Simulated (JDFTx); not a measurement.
**Run report: Rh, single-point calculation at one volume of an equation of state**

System: Rh (Fm-3m, 1 atom in the cell).
Method: Kohn-Sham DFT of a periodic cell, PBEsol, PseudoDojo-SR-PBEsol-0.4.1-standard, no spin polarisation (JDFTx 1.7.0 (patched build)).

The structure derives from an entry of the Crystallography Open Database. It belongs to a series of runs on one base structure; here: volume scaled by 0.96.

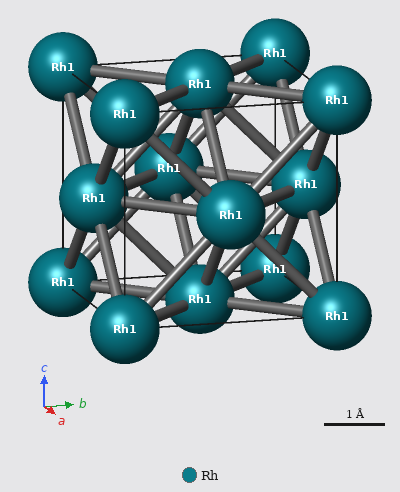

*The structure as given in the input (ball-and-stick view of the cell 4 times as large as that of the calculation, set on its symmetry axes, seen slightly off an axis; atoms are numbered from 1 in the order of the input). An atom can appear more than once, as a periodic image.*

### Key numbers

```tsv
quantity	value
outcome	converged
space group (tolerance 0.01 Å)	Fm-3m (225)
electrons treated	17
free energy	−3019.0482 eV
Fermi energy	23.916 eV
gap on the k-point mesh	none (metallic)
pressure	9.32 GPa
largest force (length of the vector)	under 0.001 eV/Å
hardware	1 thread of Arm Neoverse V1, 24 GiB of memory available, shared host
wall time	28 s
peak memory	0.08 GiB
```

### Notes

The cell is under a pressure of 9.3 GPa at this level, so it is not at its equilibrium volume.

### Input file
```
lattice \
    0.0000000000     3.5379456929     3.5379456929 \
    3.5379456929     0.0000000000     3.5379456929 \
    3.5379456929     3.5379456929     0.0000000000
coords-type Lattice
ion Rh     0.0000000000     0.0000000000     0.0000000000 1

ion-species pseudo/Rh.upf
elec-cutoff 44
elec-ex-corr gga-PBEsol
kpoint-folding 12 12 12
elec-smearing Fermi 0.0018374661
elec-n-bands 14
electronic-SCF nIterations 100 energyDiffThreshold 1e-09
electronic-minimize nIterations 30 energyDiffThreshold 1e-7
forces-output-coords Cartesian

dump-name run.$VAR
dump End Ecomponents EigStats BandEigs Kpoints Forces Stress
```

Launched with:
```bash
jdftx -c 1 -i Rh.in -o Rh.out
```

### Output
```
*************** JDFTx 1.7.0 (patched build) ***************

Input parsed successfully to the following command list (including defaults):
[... the input with its defaults ...]

---------- Setting up symmetries ----------

Found 48 point-group symmetries of the bravais lattice
Found 48 space-group symmetries with basis
Applied RMS atom displacement 0 bohrs to make symmetries exact.

---------- Initializing the Grid ----------
R =
[            0      3.53795      3.53795  ]
[      3.53795            0      3.53795  ]
[      3.53795      3.53795            0  ]
unit cell volume = 88.5694
G =
[  -0.887971   0.887971   0.887971  ]
[   0.887971  -0.887971   0.887971  ]
[   0.887971   0.887971  -0.887971  ]
Minimum fftbox size, Smin = [  32  32  32  ]
Chosen fftbox size, S = [  32  32  32  ]

---------- Exchange Correlation functional ----------
Initalized PBEsol GGA exchange.
Initalized PBEsol GGA correlation.

---------- Setting up pseudopotentials ----------
Width of ionic core gaussian charges (only for fluid interactions / plotting) set to 0

Reading pseudopotential file 'pseudo/Rh.upf':
  'Rh' pseudopotential, 'PBESOL' functional
  Generated using ONCVPSP code by D. R. Hamann
  17 valence electrons, 4 orbitals, 6 projectors, 1001 radial grid points, with lMax = 2
    4S    l: 0   occupation:  2.0   eigenvalue: -3.029281
    4P    l: 1   occupation:  6.0   eigenvalue: -1.851417
    4D    l: 2   occupation:  8.0   eigenvalue: -0.218779
    5S    l: 0   occupation:  1.0   eigenvalue: -0.158970
  Core radius for overlap checks: 1.34 bohrs.

Initialized 1 species with 1 total atoms.

Folded 1 k-points by 12x12x12 to 1728 k-points.

---------- Setting up k-points, bands, fillings ----------
Reduced to 72 k-points under symmetry.
Computing the number of bands and number of electrons
Calculating initial fillings.
nElectrons:  17.000000   nBands: 14   nStates: 72

----- Setting up reduced wavefunction bases (one per k-point) -----
average nbasis = 1234.849 , ideal nbasis = 1234.686

---------- Setting up ewald sum ----------
Optimum gaussian width for ewald sums = 1.803655 bohr.
Real space sum over 2197 unit cells with max indices [  6  6  6  ]
Reciprocal space sum over 2197 terms with max indices [  6  6  6  ]

---------- Allocating electronic variables ----------
Initializing wave functions:  linear combination of atomic orbitals
Note: number of bands (14) exceeds available atomic orbitals (10)
Rh pseudo-atom occupations:   s ( 2 0 )  p ( 6 )  d ( 9 )
	FillingsUpdate:  mu: +0.766851704  nElectrons: 17.000000
LCAOMinimize: Iter:   0  F: -110.8164264849816476  |grad|_K:  5.386e-03  alpha:  1.000e+00
	FillingsUpdate:  mu: +0.878779226  nElectrons: 17.000000
LCAOMinimize: Iter:   1  F: -110.9324067055458727  |grad|_K:  1.646e-04  alpha:  5.151e-01  linmin: -3.480e-01  cgtest:  9.351e-01
LCAOMinimize: Encountered beta<0, resetting CG.
	FillingsUpdate:  mu: +0.882201946  nElectrons: 17.000000
LCAOMinimize: Iter:   2  F: -110.9325080971566564  |grad|_K:  1.111e-05  alpha:  5.304e-01  linmin:  5.429e-03  cgtest: -3.436e-02
	FillingsUpdate:  mu: +0.882165682  nElectrons: 17.000000
LCAOMinimize: Iter:   3  F: -110.9325089092814949  |grad|_K:  5.879e-07  alpha:  9.357e-01  linmin:  5.850e-03  cgtest:  3.552e-02
	FillingsUpdate:  mu: +0.882154655  nElectrons: 17.000000
LCAOMinimize: Iter:   4  F: -110.9325089109604932  |grad|_K:  1.768e-07  alpha:  6.886e-01  linmin:  1.937e-04  cgtest:  1.031e-03
LCAOMinimize: Converged (|Delta F|<1.000000e-06 for 2 iters).

-------- Electronic minimization -----------
Will mix electronic density at each iteration.
	FillingsUpdate:  mu: +0.882154655  nElectrons: 17.000000
	FillingsUpdate:  mu: +0.880319428  nElectrons: 17.000000
SCF: Cycle:  0   F: -110.947850497495565   dF: -1.534e-02   |Residual|: 1.937e-02   |deigs|: 1.178e+00
	FillingsUpdate:  mu: +0.879341602  nElectrons: 17.000000
SCF: Cycle:  1   F: -110.947968493097903   dF: -1.180e-04   |Residual|: 1.002e-02   |deigs|: 9.128e-03
	FillingsUpdate:  mu: +0.878953528  nElectrons: 17.000000
SCF: Cycle:  2   F: -110.947974382189670   dF: -5.889e-06   |Residual|: 1.032e-03   |deigs|: 7.325e-04
	FillingsUpdate:  mu: +0.878895106  nElectrons: 17.000000
SCF: Cycle:  3   F: -110.947974999429036   dF: -6.172e-07   |Residual|: 5.324e-04   |deigs|: 2.250e-04
	FillingsUpdate:  mu: +0.878882061  nElectrons: 17.000000
SCF: Cycle:  4   F: -110.947975084999683   dF: -8.557e-08   |Residual|: 1.035e-04   |deigs|: 1.212e-04
	FillingsUpdate:  mu: +0.878893034  nElectrons: 17.000000
SCF: Cycle:  5   F: -110.947975103482449   dF: -1.848e-08   |Residual|: 2.576e-05   |deigs|: 8.308e-05
	FillingsUpdate:  mu: +0.878896912  nElectrons: 17.000000
SCF: Cycle:  6   F: -110.947975107075536   dF: -3.593e-09   |Residual|: 1.955e-05   |deigs|: 8.006e-05
	FillingsUpdate:  mu: +0.878895840  nElectrons: 17.000000
SCF: Cycle:  7   F: -110.947975107990544   dF: -9.150e-10   |Residual|: 7.924e-06   |deigs|: 6.987e-05
	FillingsUpdate:  mu: +0.878894831  nElectrons: 17.000000
SCF: Cycle:  8   F: -110.947975108222053   dF: -2.315e-10   |Residual|: 2.794e-06   |deigs|: 4.728e-05
SCF: Converged (|Delta E|<1.000000e-09 for 2 iters).

Setting wave functions to eigenvectors of Hamiltonian

# Stress tensor in Cartesian coordinates [Eh/a0^3]:
[ -0.000316658            0            0  ]
[            0 -0.000316658            0  ]
[            0            0 -0.000316658  ]

# Ionic positions in lattice coordinates:
ion Rh   0.000000000000000   0.000000000000000   0.000000000000000 1

# Forces in Cartesian coordinates:
force Rh   0.000000000000000   0.000000000000000   0.000000000000000 1

# Energy components:
   Eewald =      -93.6295561346493628
       EH =       18.1418537391034711
     Eloc =      -68.6534959720968345
      Enl =        6.9963020426203411
      Exc =      -18.8288436604509215
 Exc_core =        6.2676949607436194
       KE =       38.7583467621901434
-------------------------------------
     Etot =     -110.9476982625395749
       TS =        0.0002768456824790
-------------------------------------
        F =     -110.9479751082220531

IonicMinimize: Iter:   0  F: -110.947975108222053  |grad|_K:  0.000e+00
IonicMinimize: Converged (|grad|_K<1.000000e-04).

#--- Lowdin population analysis ---
# oxidation-state Rh +0.100

Dumping 'run.eigStats' ...
	eMin: -2.025200 at state 0 ( [ +0.000000 +0.000000 +0.000000 ] spin 0 )
	HOMO: +0.875441 at state 10 ( [ +0.000000 +0.083333 +0.333333 ] spin 0 )
	mu  : +0.878895
	LUMO: +0.880107 at state 40 ( [ +0.000000 +0.416667 +0.500000 ] spin 0 )
	eMax: +1.846192 at state 71 ( [ +0.250000 +0.500000 -0.250000 ] spin 0 )
	HOMO-LUMO gap: +0.004665
	Optical gap  : +0.008871 at state 20 ( [ +0.000000 +0.166667 +0.333333 ] spin 0 )
Done!
```
